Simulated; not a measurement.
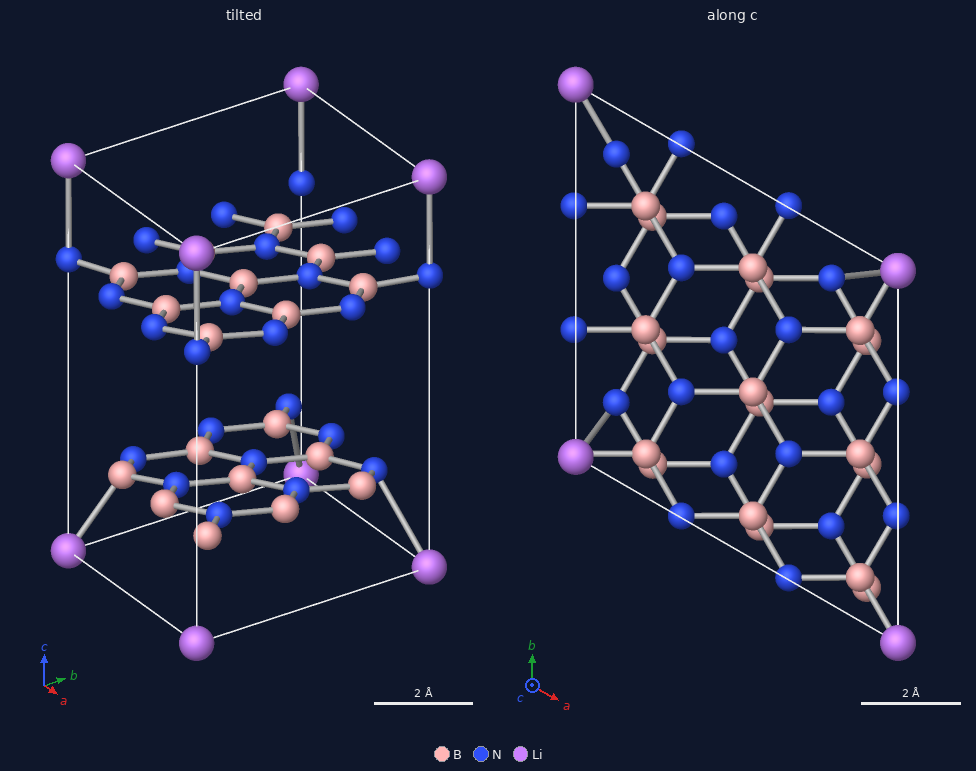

The figure gives a ball-and-stick picture of the atoms, viewed slightly off an axis and along the c axis. Lines trace the edges of the simulation cell.

- Formula: LiB18N18.
- The atoms as placed leave only P1.
- The cell has 37 atoms, namely 1 Li, 18 B, 18 N.
- The coordination shell of B holds three N in a trigonal planar arrangement at about 1.4 Å.
- The contacts within bonding distance build LiB18N18 layers parallel to (001).

Provenance: a structure listed in the Materials Project, repeated into a supercell with a point defect put in. The atoms were relaxed in a fixed cell with the program, DFT PBE, scalar-relativistic, plane waves, PAW.

Time and hardware: the PBE relaxation behind this (37 atoms in its input) needed 6.8 min (wall time) on 4 threads of Arm Neoverse V2, with a peak memory of 1.7 GiB. The host was shared with other jobs. The program was a development build.
